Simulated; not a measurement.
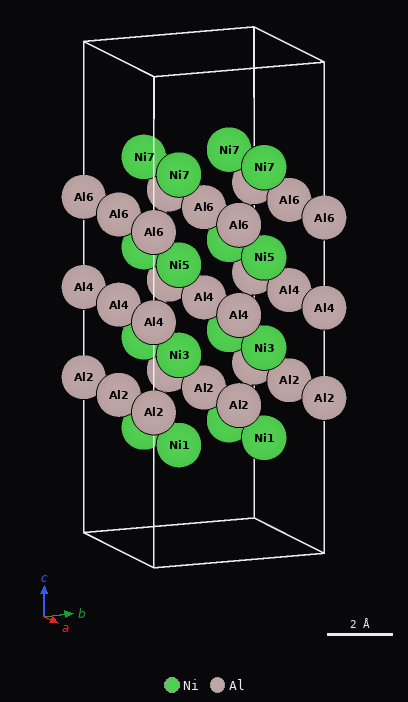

**Figure 1.** The input geometry (spheres-only view of the 2 × 2 repeat of the cell, with the vacuum cut short, seen slightly off an axis; atoms are numbered from 1 in the order of the input). An atom can appear more than once, as a periodic image.

# Run report: Al3Ni4, geometry relaxation (part 1 of 2)

- system: Al3Ni4 (slab, 7 atoms in the cell)
- method: DFT PBEsol, scalar-relativistic, plane waves, PAW, no spin polarisation

The structure derives from an entry of the Crystallography Open Database. The input holds or restrains some coordinates. It belongs to a series of runs on one base structure; here: clean slab, lower half held. Figures and captions count atoms from 1; the log counts them from 0 in places.

### The program's output
```
Engine: dft, x86_64-unknown-linux-gnu
Pseudopotentials: kind: paw
Pseudopotential: Ni, paw, valence charge 18, recommended cutoff 420 eV (normal), Ni.paw
Pseudopotential: Al, paw, valence charge 3, recommended cutoff 420 eV (normal), Al.paw
Functional definition: PBEsol
  exchange = pbesol_x
  correlation = pbesol_c
Crystal: 7 atoms, lattice volume = 209.604 Å³
Basis set: ecut = 420 eV, 4105 PW (Γ), exchange–correlation on 40×40×360 points (8 copies of the dense FFT grid, shifted against one another)
Bands: 49, of which v1, the nominal top of the filled ones, is band 41 counted from 1 (40 counted from 0)
Symmetry: 8 space group operations
k-points: 21 of 100
Non-local potential: Ni, projectors of the file, l = 0: 3, l = 1: 2, l = 2: 3, l = 3: 1
Non-local potential: Al, projectors of the file, l = 0: 2, l = 1: 2, l = 2: 1
PAW form: soft (Blöchl's): semilocal exchange-correlation on the pseudo side does not see the compensation charge
PAW frozen core: Ni, regenerated for the run's functional, and the local potential with it (the file was generated under x = pbe(κ = 0.804, μ = 0.2195149727645171), c = pbe(β = 0.06672455060314922))
PAW frozen core: Al, regenerated for the run's functional, and the local potential with it (the file was generated under x = pbe(κ = 0.804, μ = 0.2195149727645171), c = pbe(β = 0.06672455060314922))
PAW one-centre angular grid: Ni, 590 points (default); XC on 64 Gauss nodes
PAW one-centre angular grid: Al, 110 points (default); XC on 64 Gauss nodes
Initial density: superposition of atomic densities (neutral atoms: chi_scale 0, normalization atom), corrected by the library's trained network
Initial wavefunctions: pseudopotential atomic-orbital guess
Functional: x = pbesol(κ = 0.804, μ = 0.12345679012345678), c = pbesol(β = 0.046)
SCF iter   1: F=—  HF=-24794.999569 eV  |F-HF|=—  |Δ(HF+E_count)|=         —  Δρ=1.53e-2  dr2=4.79e-1  ethr=1.77e-3  p=-0.000 e·Å  D=-3.71e-14 V/Å  ΔV_dip=0.00 eV  dr2_dipole=5.44e-7  V_vac-E_F(+/−)=4.75/4.75 eV  ⟨swp⟩=10.3  Hψ=4991  notcnv=0  defer=3
efield: sawtooth ramp at fractional position 0.9800 (placed from the atoms, in the widest stretch of the axis that holds none; the zero of the levels goes with the place), width 0.0400; the density the first Hamiltonian is built on has a dipole p = -0.000 e·Å; the dipole correction subtracts the counter field D = -3.71e-14 V/Å, which shifts the + side's vacuum level by +0.00 eV against the − side's; the planar-averaged density in the ramp window peaks in size at 4.2e-6 e/Å³
preconditioner: auto → LDOS  [metal: Δε(μ)=0.066 eV  Ē_g=5.828 eV  σ=0.100 eV  W_gap=0.34  n_scr=46 (ndim 8)  ℏωp=18.0 eV  f_vac=0.544  D(μ)=4.15/eV (n_scr^D=14)  β→1.0]
SCF iter   2: F=—  HF=-24795.062610 eV  |F-HF|=—  |Δ(HF+E_count)|=   6.30e-2  Δρ=2.45e-2  dr2=7.96e-1  ethr=5.91e-4  p=0.000 e·Å  D=1.97e-5 V/Å  ΔV_dip=-0.00 eV  dr2_dipole=4.23e-7  V_vac-E_F(+/−)=4.81/4.81 eV  ⟨swp⟩=2.4  Hψ=1836  notcnv=0  defer=58
SCF iter   3: F=—  HF=-24794.976355 eV  |F-HF|=—  |Δ(HF+E_count)|=   8.63e-2  Δρ=9.94e-3  dr2=1.41e-1  ethr=5.91e-4  p=0.000 e·Å  D=1.13e-5 V/Å  ΔV_dip=-0.00 eV  dr2_dipole=2.80e-7  V_vac-E_F(+/−)=4.76/4.76 eV  ⟨swp⟩=2.1  Hψ=1475  notcnv=0  defer=58
SCF iter   4: F=—  HF=-24794.962990 eV  |F-HF|=—  |Δ(HF+E_count)|=   1.34e-2  Δρ=7.82e-4  dr2=9.51e-4  ethr=1.74e-4  p=-0.000 e·Å  D=-6.00e-6 V/Å  ΔV_dip=0.00 eV  dr2_dipole=4.60e-8  V_vac-E_F(+/−)=4.73/4.73 eV  ⟨swp⟩=2.0  Hψ=1560  notcnv=0  defer=59
SCF iter   5: F=—  HF=-24794.963019 eV  |F-HF|=—  |Δ(HF+E_count)|=   2.87e-5  Δρ=7.10e-4  dr2=7.91e-4  ethr=1.17e-6  p=-0.000 e·Å  D=-4.93e-6 V/Å  ΔV_dip=0.00 eV  dr2_dipole=2.63e-9  V_vac-E_F(+/−)=4.73/4.73 eV  ⟨swp⟩=3.0  Hψ=2282  notcnv=0  defer=56
SCF iter   6: F=—  HF=-24794.963141 eV  |F-HF|=—  |Δ(HF+E_count)|=   1.22e-4  Δρ=1.17e-4  dr2=4.45e-5  ethr=9.77e-7  p=0.000 e·Å  D=2.80e-8 V/Å  ΔV_dip=-0.00 eV  dr2_dipole=4.55e-9  V_vac-E_F(+/−)=4.73/4.73 eV  ⟨swp⟩=2.0  Hψ=1176  notcnv=0  defer=56
SCF iter   7: F=-24794.963162 eV  HF=-24794.963167 eV  |F-HF|=5.09e-6  |Δ(HF+E_count)|=   2.64e-5  Δρ=8.86e-5  dr2=1.24e-5  ethr=2.78e-8  p=-0.000 e·Å  D=-8.93e-7 V/Å  ΔV_dip=0.00 eV  dr2_dipole=2.66e-10  V_vac-E_F(+/−)=4.73/4.73 eV  ⟨swp⟩=22.0  Hψ=12174  notcnv=0
SCF 1 converged in 7 iterations: F = -24794.963162 eV  dr2 = 1.24e-5
  greatest PAW one-centre occupation: 1.001 electrons in one spin orbital (limit 2), on the Ni atom at site 0 (counted from 0), in its partial waves of l = 1
relax step   1: F+E_penalty+E_count = -24794.96316237 eV  Δ(F+E_penalty+E_count) = +0.000e0 eV  max|allowed force component| = 9.817e-1 eV/Å  Δτ_max = 0.0000 Å  (7 SCF iters, dr2 threshold 2.25e-5 eV, accepted)
Initial density: handed on by an earlier stage of this run
Initial wavefunctions: those handed on with the density
iter 1 solved again at ethr=1.32e-4 eV; its pass at ethr=3.10e-3 eV (dr2=1.07e-1 eV) is discarded
SCF iter   1: F=—  HF=-24795.017692 eV  |F-HF|=—  |Δ(HF+E_count)|=         —  Δρ=4.42e-3  dr2=9.77e-2  ethr=1.32e-4  p=-0.000 e·Å  D=-6.32e-7 V/Å  ΔV_dip=0.00 eV  dr2_dipole=2.52e-2  V_vac-E_F(+/−)=4.73/4.73 eV  ⟨swp⟩=2.0  Hψ=3450  notcnv=0  defer=49
efield: sawtooth ramp at fractional position 0.9800 (handed on by an earlier solve), width 0.0400; the density the first Hamiltonian is built on has a dipole p = -0.000 e·Å; the dipole correction subtracts the counter field D = -6.32e-7 V/Å, which shifts the + side's vacuum level by +0.00 eV against the − side's; the planar-averaged density in the ramp window peaks in size at 4.0e-6 e/Å³
preconditioner: auto → LDOS  [metal: Δε(μ)=0.055 eV  Ē_g=5.920 eV  σ=0.100 eV  W_gap=0.30  n_scr=46 (ndim 8)  ℏωp=18.0 eV  f_vac=0.547  D(μ)=4.36/eV (n_scr^D=14)  β→1.0]
SCF iter   2: F=—  HF=-24795.016379 eV  |F-HF|=—  |Δ(HF+E_count)|=   1.31e-3  Δρ=3.19e-3  dr2=4.31e-2  ethr=1.21e-4  p=0.006 e·Å  D=4.75e-3 V/Å  ΔV_dip=-0.12 eV  dr2_dipole=2.70e-4  V_vac-E_F(+/−)=4.62/4.74 eV  ⟨swp⟩=2.2  Hψ=1699  notcnv=0  defer=49
SCF iter   3: F=—  HF=-24795.008886 eV  |F-HF|=—  |Δ(HF+E_count)|=   7.49e-3  Δρ=1.64e-3  dr2=4.53e-3  ethr=5.32e-5  p=0.001 e·Å  D=1.04e-3 V/Å  ΔV_dip=-0.03 eV  dr2_dipole=3.19e-4  V_vac-E_F(+/−)=4.71/4.74 eV  ⟨swp⟩=2.1  Hψ=1626  notcnv=0  defer=54
SCF iter   4: F=—  HF=-24795.008716 eV  |F-HF|=—  |Δ(HF+E_count)|=   1.71e-4  Δρ=8.92e-4  dr2=1.11e-3  ethr=5.59e-6  p=-0.001 e·Å  D=-4.74e-4 V/Å  ΔV_dip=0.01 eV  dr2_dipole=1.24e-6  V_vac-E_F(+/−)=4.76/4.74 eV  ⟨swp⟩=2.8  Hψ=1638  notcnv=0  defer=53
SCF iter   5: F=—  HF=-24795.008744 eV  |F-HF|=—  |Δ(HF+E_count)|=   2.86e-5  Δρ=2.78e-4  dr2=1.13e-4  ethr=1.37e-6  p=-0.000 e·Å  D=-2.54e-4 V/Å  ΔV_dip=0.01 eV  dr2_dipole=7.47e-6  V_vac-E_F(+/−)=4.75/4.74 eV  ⟨swp⟩=2.2  Hψ=1265  notcnv=0  defer=53
SCF iter   6: F=-24795.008827 eV  HF=-24795.008817 eV  |F-HF|=1.01e-5  |Δ(HF+E_count)|=   7.25e-5  Δρ=4.06e-5  dr2=3.28e-6  ethr=7.44e-8  p=-0.000 e·Å  D=-3.50e-4 V/Å  ΔV_dip=0.01 eV  dr2_dipole=1.00e-9  V_vac-E_F(+/−)=4.75/4.74 eV  ⟨swp⟩=20.8  Hψ=11606  notcnv=0
SCF 2 converged in 6 iterations: F = -24795.008827 eV  dr2 = 3.28e-6
  Residual-converged pass: ⟨swp⟩=1.0  Hψ=1113  notcnv=0  max |occ|·‖R‖ = 7.0e-9 eV (tolerance 1.0e-8 eV)  dr2=3.28e-6  dr2_onsite=2.93e-7  max |Δocc| = 3.2e-11
relax step   2: F+E_penalty+E_count = -24795.00882665 eV  Δ(F+E_penalty+E_count) = -4.566e-2 eV  max|allowed force component| = 5.816e-1 eV/Å  Δτ_max = 0.0562 Å  (6 SCF iters, dr2 threshold 6.02e-5 eV, accepted)
SCF iter   1: F=—  HF=-24795.045428 eV  |F-HF|=—  |Δ(HF+E_count)|=         —  Δρ=4.49e-3  dr2=1.05e-1  ethr=1.90e-3  p=-0.000 e·Å  D=-3.52e-4 V/Å  ΔV_dip=0.01 eV  dr2_dipole=2.72e-2  V_vac-E_F(+/−)=4.75/4.74 eV  ⟨swp⟩=3.8  Hψ=2323  notcnv=0  defer=50
efield: sawtooth ramp at fractional position 0.9800 (handed on by an earlier solve), width 0.0400; the density the first Hamiltonian is built on has a dipole p = -0.000 e·Å; the dipole correction subtracts the counter field D = -3.52e-4 V/Å, which shifts the + side's vacuum level by +0.01 eV against the − side's; the planar-averaged density in the ramp window peaks in size at 7.2e-6 e/Å³
preconditioner: auto → LDOS  [metal: Δε(μ)=0.021 eV  Ē_g=5.937 eV  σ=0.100 eV  W_gap=0.12  n_scr=46 (ndim 8)  ℏωp=18.0 eV  f_vac=0.549  D(μ)=4.79/eV (n_scr^D=16)  β→1.0]
SCF iter   2: F=—  HF=-24795.039424 eV  |F-HF|=—  |Δ(HF+E_count)|=   6.00e-3  Δρ=2.79e-3  dr2=3.50e-2  ethr=1.29e-4  p=0.005 e·Å  D=4.73e-3 V/Å  ΔV_dip=-0.12 eV  dr2_dipole=3.14e-3  V_vac-E_F(+/−)=4.64/4.76 eV  ⟨swp⟩=2.4  Hψ=1875  notcnv=0  defer=57
SCF iter   3: F=—  HF=-24795.032474 eV  |F-HF|=—  |Δ(HF+E_count)|=   6.95e-3  Δρ=1.58e-3  dr2=4.65e-3  ethr=4.32e-5  p=-0.000 e·Å  D=-3.81e-5 V/Å  ΔV_dip=0.00 eV  dr2_dipole=2.46e-4  V_vac-E_F(+/−)=4.75/4.75 eV  ⟨swp⟩=2.1  Hψ=1591  notcnv=0  defer=57
SCF iter   4: F=—  HF=-24795.032025 eV  |F-HF|=—  |Δ(HF+E_count)|=   4.49e-4  Δρ=6.56e-4  dr2=5.45e-4  ethr=5.74e-6  p=-0.001 e·Å  D=-8.14e-4 V/Å  ΔV_dip=0.02 eV  dr2_dipole=2.87e-7  V_vac-E_F(+/−)=4.78/4.76 eV  ⟨swp⟩=3.0  Hψ=1545  notcnv=0  defer=57
SCF iter   5: F=—  HF=-24795.032062 eV  |F-HF|=—  |Δ(HF+E_count)|=   3.63e-5  Δρ=9.78e-5  dr2=2.52e-5  ethr=6.73e-7  p=-0.001 e·Å  D=-8.50e-4 V/Å  ΔV_dip=0.02 eV  dr2_dipole=7.85e-7  V_vac-E_F(+/−)=4.78/4.76 eV  ⟨swp⟩=2.0  Hψ=1430  notcnv=0  defer=58
SCF iter   6: F=-24795.032105 eV  HF=-24795.032102 eV  |F-HF|=2.88e-6  |Δ(HF+E_count)|=   4.00e-5  Δρ=6.11e-5  dr2=7.01e-6  ethr=2.61e-8  p=-0.001 e·Å  D=-1.07e-3 V/Å  ΔV_dip=0.03 eV  dr2_dipole=5.88e-7  V_vac-E_F(+/−)=4.78/4.76 eV  ⟨swp⟩=22.2  Hψ=11868  notcnv=0
SCF 3 converged in 6 iterations: F = -24795.032105 eV  dr2 = 7.01e-6
  greatest PAW one-centre occupation: 1.001 electrons in one spin orbital (limit 2), on the Ni atom at site 6 (counted from 0), in its partial waves of l = 1
relax step   3: F+E_penalty+E_count = -24795.03210453 eV  Δ(F+E_penalty+E_count) = -2.328e-2 eV  max|allowed force component| = 3.396e-2 eV/Å  Δτ_max = 0.0656 Å  (6 SCF iters, dr2 threshold 2.11e-5 eV, accepted)
SCF iter   1: F=—  HF=-24795.032448 eV  |F-HF|=—  |Δ(HF+E_count)|=         —  Δρ=6.49e-4  dr2=2.54e-3  ethr=1.05e-5  p=-0.001 e·Å  D=-1.07e-3 V/Å  ΔV_dip=0.03 eV  dr2_dipole=6.63e-4  V_vac-E_F(+/−)=4.79/4.76 eV  ⟨swp⟩=2.0  Hψ=1955  notcnv=0  defer=47
efield: sawtooth ramp at fractional position 0.9800 (handed on by an earlier solve), width 0.0400; the density the first Hamiltonian is built on has a dipole p = -0.001 e·Å; the dipole correction subtracts the counter field D = -1.07e-3 V/Å, which shifts the + side's vacuum level by +0.03 eV against the − side's; the planar-averaged density in the ramp window peaks in size at 3.0e-6 e/Å³
preconditioner: auto → LDOS  [metal: Δε(μ)=0.022 eV  Ē_g=5.938 eV  σ=0.100 eV  W_gap=0.12  n_scr=46 (ndim 8)  ℏωp=18.0 eV  f_vac=0.548  D(μ)=4.74/eV (n_scr^D=16)  β→1.0]
SCF iter   2: F=—  HF=-24795.032281 eV  |F-HF|=—  |Δ(HF+E_count)|=   1.67e-4  Δρ=2.38e-4  dr2=3.13e-4  ethr=3.14e-6  p=-0.002 e·Å  D=-1.65e-3 V/Å  ΔV_dip=0.04 eV  dr2_dipole=8.38e-6  V_vac-E_F(+/−)=4.80/4.76 eV  ⟨swp⟩=2.0  Hψ=1472  notcnv=0  defer=51
SCF iter   3: F=—  HF=-24795.032292 eV  |F-HF|=—  |Δ(HF+E_count)|=   1.12e-5  Δρ=8.87e-5  dr2=3.88e-5  ethr=3.86e-7  p=-0.001 e·Å  D=-1.18e-3 V/Å  ΔV_dip=0.03 eV  dr2_dipole=6.64e-6  V_vac-E_F(+/−)=4.79/4.76 eV  ⟨swp⟩=2.3  Hψ=1489  notcnv=0  defer=51
SCF iter   4: F=—  HF=-24795.032218 eV  |F-HF|=—  |Δ(HF+E_count)|=   7.48e-5  Δρ=5.49e-5  dr2=6.49e-6  ethr=4.79e-8  p=-0.001 e·Å  D=-1.26e-3 V/Å  ΔV_dip=0.03 eV  dr2_dipole=4.31e-9  V_vac-E_F(+/−)=4.79/4.76 eV  ⟨swp⟩=2.1  Hψ=1449  notcnv=0  defer=51
SCF iter   5: F=—  HF=-24795.032218 eV  |F-HF|=—  |Δ(HF+E_count)|=   1.63e-7  Δρ=1.32e-5  dr2=3.71e-7  ethr=8.01e-9  p=-0.001 e·Å  D=-1.26e-3 V/Å  ΔV_dip=0.03 eV  dr2_dipole=1.33e-7  V_vac-E_F(+/−)=4.79/4.76 eV  ⟨swp⟩=2.0  Hψ=1306  notcnv=0  defer=51
iter 6 did not close the SCF: its close was put off until two iterations running show no level that it waits for move by more than its bar (scf_convergence_deferred on its scf_iter line)
SCF iter   6: F=-24795.032221 eV  HF=-24795.032221 eV  |F-HF|=6.65e-7  |Δ(HF+E_count)|=   2.81e-6  Δρ=4.68e-6  dr2=5.82e-8  ethr=1.23e-10  p=-0.001 e·Å  D=-1.24e-3 V/Å  ΔV_dip=0.03 eV  dr2_dipole=1.80e-8  V_vac-E_F(+/−)=4.79/4.76 eV  ⟨swp⟩=17.8  Hψ=9095  notcnv=0
iter 7 did not close the SCF: its close was put off until two iterations running show no level that it waits for move by more than its bar (scf_convergence_deferred on its scf_iter line)
SCF iter   7: F=-24795.032221 eV  HF=-24795.032221 eV  |F-HF|=2.13e-8  |Δ(HF+E_count)|=   6.82e-7  Δρ=4.54e-6  dr2=3.38e-8  ethr=7.18e-11  p=-0.001 e·Å  D=-1.24e-3 V/Å  ΔV_dip=0.03 eV  dr2_dipole=2.39e-9  V_vac-E_F(+/−)=4.79/4.76 eV  ⟨swp⟩=10.8  Hψ=7852  notcnv=0
iter 8 did not close the SCF: its close was put off until two iterations running show no level that it waits for move by more than its bar (scf_convergence_deferred on its scf_iter line)
SCF iter   8: F=-24795.032221 eV  HF=-24795.032221 eV  |F-HF|=9.43e-9  |Δ(HF+E_count)|=   4.18e-8  Δρ=1.17e-6  dr2=3.60e-9  ethr=4.17e-11  p=-0.001 e·Å  D=-1.24e-3 V/Å  ΔV_dip=0.03 eV  dr2_dipole=5.39e-10  V_vac-E_F(+/−)=4.79/4.76 eV  ⟨swp⟩=9.5  Hψ=7184  notcnv=0
SCF iter   9: F=-24795.032221 eV  HF=-24795.032221 eV  |F-HF|=1.69e-9  |Δ(HF+E_count)|=   1.12e-8  Δρ=5.82e-7  dr2=6.11e-10  ethr=4.44e-12  p=-0.001 e·Å  D=-1.23e-3 V/Å  ΔV_dip=0.03 eV  dr2_dipole=3.17e-12  V_vac-E_F(+/−)=4.79/4.76 eV  ⟨swp⟩=8.2  Hψ=6456  notcnv=0
SCF 4 converged in 9 iterations: F = -24795.032221 eV  dr2 = 6.11e-10
relax step   4: F+E_penalty+E_count = -24795.03222138 eV  Δ(F+E_penalty+E_count) = -1.169e-4 eV  max|allowed force component| = 8.072e-3 eV/Å  Δτ_max = 0.0049 Å  (9 SCF iters, accepted)
```

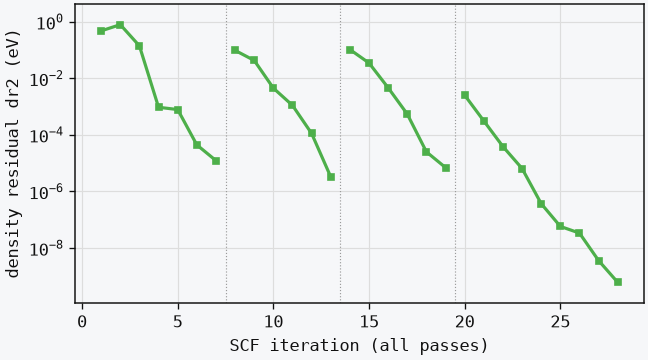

**Figure 2.** Convergence of the self-consistent field: density residual dr2 against the SCF iteration. The dotted lines part the SCF passes of the relaxation: geometry steps, rejected trials and re-solves on a re-selected basis. The passes take 7, 6, 6 and 9 iterations.

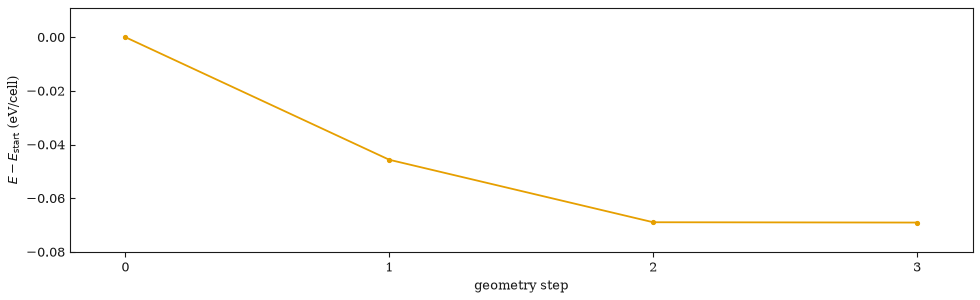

**Figure 3.** Progress of the restrained relaxation, step by step (the first geometry is step 0 here and step 1 in the log).

Time and hardware: a run of the PBEsol relaxation behind this (7 atoms in its input) took 57 s of wall time on 2 threads of Intel Xeon Platinum 8488C (Sapphire Rapids), with a peak memory of 0.54 GiB. Command: `dft run input.yaml --threads 2 --pin off --max-ram 5120MiB --backend cpu --events-out ev --progress --plain --runs-dir out`. The host was shared, and the program was a development build.
